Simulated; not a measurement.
# WSi₂: one change and its effect

System: WSi₂ (Pmm2, 12 atoms in the cell).
Method of run A: DFT PBE, scalar-relativistic, plane waves, PAW, no spin polarisation.

The structure derives from an entry of the Crystallography Open Database. Text and figures count atoms from 1; the logs count them from 0 in places.

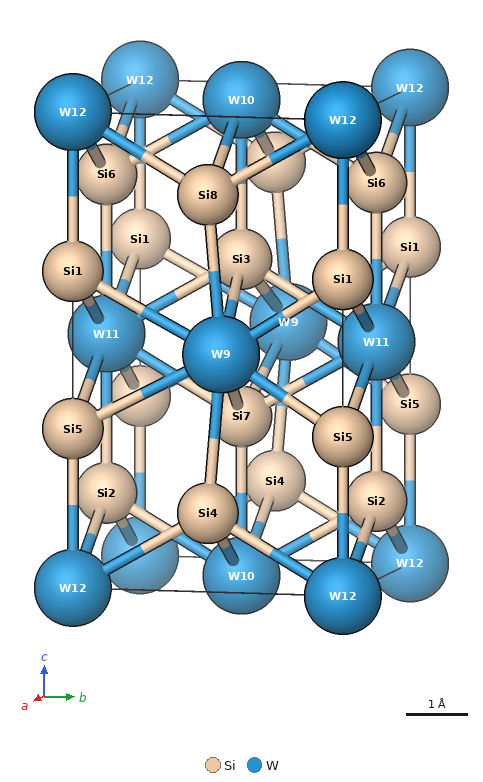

**Figure 1.** The structure (ball-and-stick view of the cell of the calculation, seen slightly off an axis; atoms are numbered from 1 in the order of the input).

## Input, run A
```yaml
crystal:
  lattice:
    - [3.2289953136, -3.2289953136, 0.0]
    - [-3.2289953136, -3.2289953136, 0.0]
    - [0.0, 0.0, -7.866827819]
  atoms:
    - { symbol: Si, position: [0.0, 0.0, 0.6654255941] }
    - { symbol: Si, position: [0.5, 0.0, 0.1654255941] }
    - { symbol: Si, position: [0.5, 0.5, 0.6654255941] }
    - { symbol: Si, position: [0.0, 0.5, 0.1654255941] }
    - { symbol: Si, position: [0.0, 0.0, 0.3345744059] }
    - { symbol: Si, position: [0.5, 0.0, 0.8345744059] }
    - { symbol: Si, position: [0.5, 0.5, 0.3345744059] }
    - { symbol: Si, position: [0.0, 0.5, 0.8345744059] }
    - { symbol: W, position: [0.0, 0.5492719903, 0.5] }
    - { symbol: W, position: [0.5, 0.5, 0.0] }
    - { symbol: W, position: [0.5, 1.0, 0.5] }
    - { symbol: W, position: [0.0, 1.0, 0.0] }
basis:
  ecutwfc: 420
kpoints:
  mp_grid: { grid: [10, 10, 6] }
hamiltonian:
  xc: pbe
scf:
  occupations: { method: gaussian, width: 0.15 }
output:
  forces: true
  stress: true
  eigenvalues: true
  write_density: true
  write_potential: true
  elf: true
  volumetric_format: npy
```

Launched with:
```bash
dft run input.yaml --threads 1 --pin off --max-ram 2560MiB --backend cpu --events-out ev --progress --plain --runs-dir out
```

Hardware: 1 thread of Intel Xeon (Granite Rapids), 32 GiB of memory available, shared host.

## Output, shortened to warnings, some set-up lines, iterations and results (run A)
```
Basis set: ecut = 420 eV, 3187 PW (Γ), exchange–correlation on 64×64×108 points (8 copies of the dense FFT grid, shifted against one another)
Symmetry: 4 space group operations
k-points: 144 of 600 (time reversal used)
Initial density: superposition of atomic densities (neutral atoms: chi_scale 0, normalization atom), corrected by the library's trained network
[...]
SCF iter   1: F=—  HF=-46629.384987 eV  |F-HF|=—  |Δ(HF+E_count)|=         —  Δρ=3.77e-3  dr2=1.26e-2  ethr=1.77e-3  ⟨swp⟩=7.1  Hψ=35596  notcnv=0
SCF iter   2: F=—  HF=-46629.384920 eV  |F-HF|=—  |Δ(HF+E_count)|=   6.69e-5  Δρ=2.16e-3  dr2=4.84e-3  ethr=1.43e-5  ⟨swp⟩=2.1  Hψ=14033  notcnv=0
SCF iter   3: F=—  HF=-46629.385171 eV  |F-HF|=—  |Δ(HF+E_count)|=   2.52e-4  Δρ=4.87e-4  dr2=5.97e-4  ethr=5.50e-6  ⟨swp⟩=2.0  Hψ=10827  notcnv=0
SCF iter   4: F=—  HF=-46629.385052 eV  |F-HF|=—  |Δ(HF+E_count)|=   1.20e-4  Δρ=1.54e-4  dr2=4.80e-5  ethr=6.79e-7  ⟨swp⟩=2.1  Hψ=10504  notcnv=0
SCF iter   5: F=—  HF=-46629.384832 eV  |F-HF|=—  |Δ(HF+E_count)|=   2.19e-4  Δρ=4.67e-5  dr2=7.84e-6  ethr=5.45e-8  ⟨swp⟩=2.2  Hψ=11300  notcnv=0
SCF iter   6: F=—  HF=-46629.384831 eV  |F-HF|=—  |Δ(HF+E_count)|=   1.19e-6  Δρ=1.96e-5  dr2=1.18e-6  ethr=8.91e-9  ⟨swp⟩=2.0  Hψ=9517  notcnv=0
SCF iter   7: F=-46629.384831 eV  HF=-46629.384831 eV  |F-HF|=5.71e-8  |Δ(HF+E_count)|=   1.94e-7  Δρ=4.48e-6  dr2=7.18e-8  ethr=1.14e-10  ⟨swp⟩=13.1  Hψ=59281  notcnv=0
SCF 1 converged in 7 iterations: F = -46629.384831 eV  dr2 = 7.18e-8
SCF converged after 7 iterations
Free energy (F): -46629.384831 eV
Harris-Foulkes:  -46629.384831 eV  (|F-HF|=5.71e-8)
Internal energy: -46629.368033 eV  (E = F + TS)
E sigma→0 (E₀):  -46629.376432 eV
Entropy (-TS):   -0.016798 eV (-1.400 meV/atom)
Fermi energy:    16.462414 eV
--- Per-component energies (eV) ---
  E_band       = -342.499180
  E_kinetic    = 2162.021860
  E_local      = -3843.398064  (includes V_loc(G=0)·N_el)
  E_nonlocal   = 202.719553
  E_hartree    = 1505.536654
  E_xc         = -1526.486790
  E_vxc        = -1352.735481  (∫ρ·V_xc dr)
  E_paw        = -38353.168755  (= ΣΔE_a)
  E_vpaw       = -522.194294  (= ΣTr[D̂ρ^β])
  E_aug_tail   = -0.000263  (compensation charges beyond the density's cutoff)
  E_ewald      = -6776.592227
  E_smearing   = -0.016798  (= −TS)
  E_closure    = 0.000000  (closes the sum)
  Σ components = -46629.384831   (vs F -46629.384831, Δ=0.00e0)
--- Forces (eV/Å), atoms counted from 1 ---
  atom   1  Si    -0.64765294    -0.64765294    -0.45050312
  atom   2  Si    -0.03789962    -0.03789962    -0.01144204
  atom   3  Si    -0.11210605    -0.11210605    -0.01174082
  atom   4  Si    -0.12250644    -0.12250644    -0.06061730
  atom   5  Si    -0.64765294    -0.64765294     0.45050312
  atom   6  Si    -0.03789962    -0.03789962     0.01144204
  atom   7  Si    -0.11210605    -0.11210605     0.01174082
  atom   8  Si    -0.12250644    -0.12250644     0.06061730
  atom   9  W      2.97389048     2.97389048     0.00000000
  atom  10  W      0.14387652     0.14387652     0.00000000
  atom  11  W     -0.77724253    -0.77724253     0.00000000
  atom  12  W     -0.50022473    -0.50022473     0.00000000
  max |Σ_I F_I| component: 3.04e-5 eV/Å
--- Stress (GPa, compression-positive) ---
        1.480097       1.004605       0.000000
        1.004605       1.480097       0.000000
        0.000000       0.000000       1.460954
  P = ⅓ Tr σ = 1.4737 GPa (14.737 kbar)
```

Run B used a changed input.

## The two runs side by side

```csv
quantity,run A,run B
outcome,converged,converged
free energy per atom (eV),−3885.7821,−3885.7311
"energy per atom, smearing taken to zero (eV)",−3885.7814,−3885.7303
gap on the mesh (eV),0.00,0.00
pressure (GPa),1.47,3.28
largest force (eV/Å),4.206,6.740
SCF iterations,7,8
irreducible k-points,144,144
plane waves at Γ,3187,3187
wall time (shared host),90 s,92 s
```

What was changed in the input?

The change (lines with − go, lines with + come):
```diff
-    - { symbol: W, position: [0.0, 0.5492719903, 0.5] }
+    - { symbol: W, position: [0.0, 0.4260920146, 0.5] }
```

With the same functional and potentials, run B lies 51.0 meV per atom higher. The pressure goes from 1.47 to 3.28 GPa. The largest force goes from 4.206 to 6.740 eV/Å. The SCF takes 8 iterations against 7.

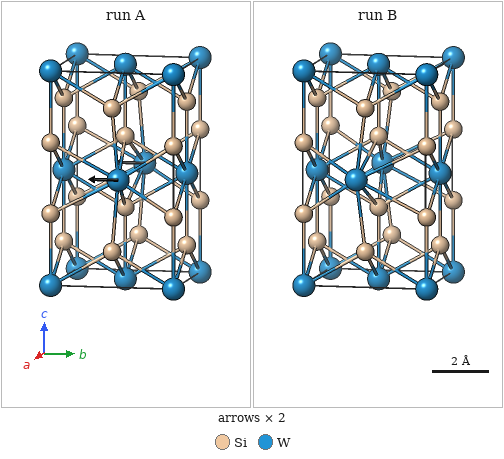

**Figure 2.** The two input geometries at one scale (ball-and-stick view of the cell of the calculation, seen slightly off an axis). The black arrows on the first give the shifts of the atoms relative to the cell, magnified 2 times. A W atom moves most: 0.56 Å. Si stays in place. The cell stays as it was. Among the contacts that change: Si–W 2.435 → 2.926 Å, Si–W 2.826 → 2.341 Å, Si–W 2.642 → 2.654 Å.

## Output, shortened to warnings, some set-up lines, iterations and results (run B)
```
Basis set: ecut = 420 eV, 3187 PW (Γ), exchange–correlation on 64×64×108 points (8 copies of the dense FFT grid, shifted against one another)
Symmetry: 4 space group operations
k-points: 144 of 600 (time reversal used)
Initial density: superposition of atomic densities (neutral atoms: chi_scale 0, normalization atom), corrected by the library's trained network
[...]
SCF iter   1: F=—  HF=-46628.775045 eV  |F-HF|=—  |Δ(HF+E_count)|=         —  Δρ=4.33e-3  dr2=2.15e-2  ethr=1.77e-3  ⟨swp⟩=7.0  Hψ=35764  notcnv=0
SCF iter   2: F=—  HF=-46628.773770 eV  |F-HF|=—  |Δ(HF+E_count)|=   1.27e-3  Δρ=2.46e-3  dr2=7.59e-3  ethr=2.44e-5  ⟨swp⟩=2.4  Hψ=13355  notcnv=0
SCF iter   3: F=—  HF=-46628.773453 eV  |F-HF|=—  |Δ(HF+E_count)|=   3.17e-4  Δρ=5.72e-4  dr2=8.69e-4  ethr=8.62e-6  ⟨swp⟩=2.0  Hψ=10727  notcnv=0
SCF iter   4: F=—  HF=-46628.773286 eV  |F-HF|=—  |Δ(HF+E_count)|=   1.66e-4  Δρ=1.50e-4  dr2=4.45e-5  ethr=9.88e-7  ⟨swp⟩=2.0  Hψ=10574  notcnv=0
SCF iter   5: F=—  HF=-46628.773073 eV  |F-HF|=—  |Δ(HF+E_count)|=   2.14e-4  Δρ=5.70e-5  dr2=1.29e-5  ethr=5.06e-8  ⟨swp⟩=2.1  Hψ=11449  notcnv=0
SCF iter   6: F=—  HF=-46628.773071 eV  |F-HF|=—  |Δ(HF+E_count)|=   1.89e-6  Δρ=2.04e-5  dr2=1.18e-6  ethr=1.46e-8  ⟨swp⟩=2.0  Hψ=9516  notcnv=0
SCF iter   7: F=—  HF=-46628.773071 eV  |F-HF|=—  |Δ(HF+E_count)|=   1.64e-7  Δρ=4.32e-6  dr2=1.02e-7  ethr=1.34e-9  ⟨swp⟩=2.0  Hψ=10559  notcnv=0
SCF iter   8: F=-46628.773071 eV  HF=-46628.773071 eV  |F-HF|=8.84e-9  |Δ(HF+E_count)|=   8.86e-9  Δρ=2.04e-6  dr2=1.13e-8  ethr=1.14e-10  ⟨swp⟩=14.2  Hψ=53664  notcnv=0
SCF 1 converged in 8 iterations: F = -46628.773071 eV  dr2 = 1.13e-8
SCF converged after 8 iterations
Free energy (F): -46628.773071 eV
Harris-Foulkes:  -46628.773071 eV  (|F-HF|=8.84e-9)
Internal energy: -46628.754610 eV  (E = F + TS)
E sigma→0 (E₀):  -46628.763840 eV
Entropy (-TS):   -0.018461 eV (-1.538 meV/atom)
Fermi energy:    16.407853 eV
--- Per-component energies (eV) ---
  E_band       = -342.693709
  E_kinetic    = 2163.799173
  E_local      = -3868.017012  (includes V_loc(G=0)·N_el)
  E_nonlocal   = 203.637282
  E_hartree    = 1516.812617
  E_xc         = -1526.989668
  E_vxc        = -1353.362303  (∫ρ·V_xc dr)
  E_paw        = -38353.383299  (= ΣΔE_a)
  E_vpaw       = -522.381469  (= ΣTr[D̂ρ^β])
  E_aug_tail   = -0.000271  (compensation charges beyond the density's cutoff)
  E_ewald      = -6764.613430
  E_smearing   = -0.018461  (= −TS)
  E_closure    = -0.000000  (closes the sum)
  Σ components = -46628.773071   (vs F -46628.773071, Δ=0.00e0)
--- Forces (eV/Å), atoms counted from 1 ---
  atom   1  Si     1.19801340     1.19801340    -1.06068266
  atom   2  Si     0.05272988     0.05272988    -0.01212335
  atom   3  Si     0.16109345     0.16109345    -0.00568192
  atom   4  Si     0.18064544     0.18064544    -0.12600495
  atom   5  Si     1.19801340     1.19801340     1.06068266
  atom   6  Si     0.05272988     0.05272988     0.01212335
  atom   7  Si     0.16109345     0.16109345     0.00568192
  atom   8  Si     0.18064544     0.18064544     0.12600495
  atom   9  W     -4.76583657    -4.76583657     0.00000000
  atom  10  W     -0.19775823    -0.19775823     0.00000000
  atom  11  W      1.08692429     1.08692429     0.00000000
  atom  12  W      0.69170836     0.69170836     0.00000000
  max |Σ_I F_I| component: 2.20e-6 eV/Å
--- Stress (GPa, compression-positive) ---
        3.282502       2.263762       0.000000
        2.263762       3.282502       0.000000
        0.000000       0.000000       3.264855
  P = ⅓ Tr σ = 3.2766 GPa (32.766 kbar)
```

For both runs: Spin–orbit coupling is left out, which matters for W.
